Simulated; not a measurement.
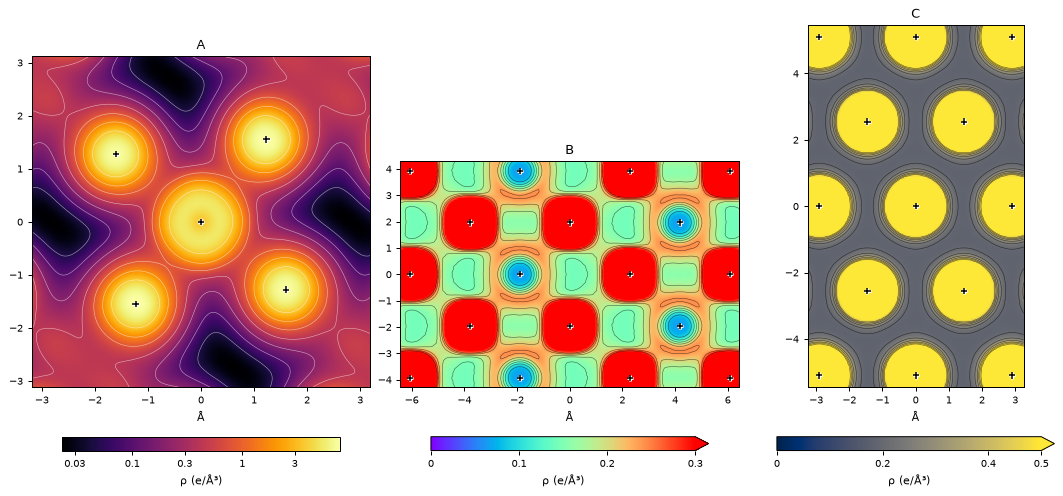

The valence charge density (pseudo) of 3 systems, each on a plane through atoms (crosses mark nuclei in the plane).

These are results of an electronic-structure code, DFT PBE, scalar-relativistic, plane waves, PAW, not measurements.

System 1: Ti, the (011) plane of the conventional cell. Space group I4/mmm; changed on purpose from its base cell (strain along c alone, the other axes held, atoms relaxed: +2.0 %); computed pressure about −2 GPa in this cell; computed without spin polarisation.

System 2: TiAl2, the (001) plane of the conventional cell. Space group C2/m; changed on purpose from its base cell (strain +0.0050 x Voigt [0, 0, 0, 1, 0, 0], atoms carried along); computed without spin polarisation.

```xyz
12
Lattice="0.0000 -12.1495 -0.0304 3.9333 0.0000 0.0000 0.0000 0.0100 4.0077" Properties=species:S:1:pos:R:3 pbc="T T T"
Ti    0.0000   -7.9703   -0.0199
Ti    1.9666   -1.8956   -0.0047
Ti    0.0000   -4.1792   -0.0104
Ti    1.9666  -10.2539   -0.0256
Al    0.0000    0.0000    0.0000
Al    1.9666   -6.0747   -0.0152
Al    0.0000  -10.0437    1.9788
Al    1.9666   -3.9690    1.9939
Al    0.0000   -2.0958    1.9986
Al    1.9666   -8.1705    1.9834
Al    0.0000   -6.0697    1.9887
Al    1.9666    0.0050    2.0039
```

System 3: WO2, the (111) plane of the conventional cell. Space group P4₂/mnm.

```
CELL_PARAMETERS angstrom
4.99667 0.00000 0.00000
0.00000 4.99667 0.00000
0.00000 0.00000 2.70000
ATOMIC_POSITIONS crystal
W 0.00000 0.00000 0.00000
W 0.50000 0.50000 0.50000
O 0.28045 0.28045 0.00000
O 0.21955 0.78045 0.50000
O 0.71955 0.71955 0.00000
O 0.78045 0.21955 0.50000
```

Match each panel to its system.

Panel A is system 3, WO2: the plane holds W and O. W–O (1.98 Å): ρ is about 0.88 e/Å³ halfway. Panel B is system 2, TiAl2: the plane holds Ti and Al. Ti–Al (2.73 Å): the density is about 0.23 e/Å³ at the midpoint. Panel C is system 1, Ti: the plane holds Ti. Ti–Ti (2.91 Å): ρ at the midpoint is about 0.18 e/Å³.

Wall-clock times: PBE single point (2 runs, 2 to 6 atoms), 11 to 53 s each on one thread of AMD EPYC 7R43 (Zen 3); PBE cell relaxation (6 atoms), 89 s on one thread of Arm Neoverse V1. Launch command: `dft run input.yaml --threads 1 --pin off --max-ram 2560MiB --backend cpu --events-out ev --progress --plain --runs-dir out`. Each time covers all that its run computed. The hosts were shared with other jobs. The program was a development build.
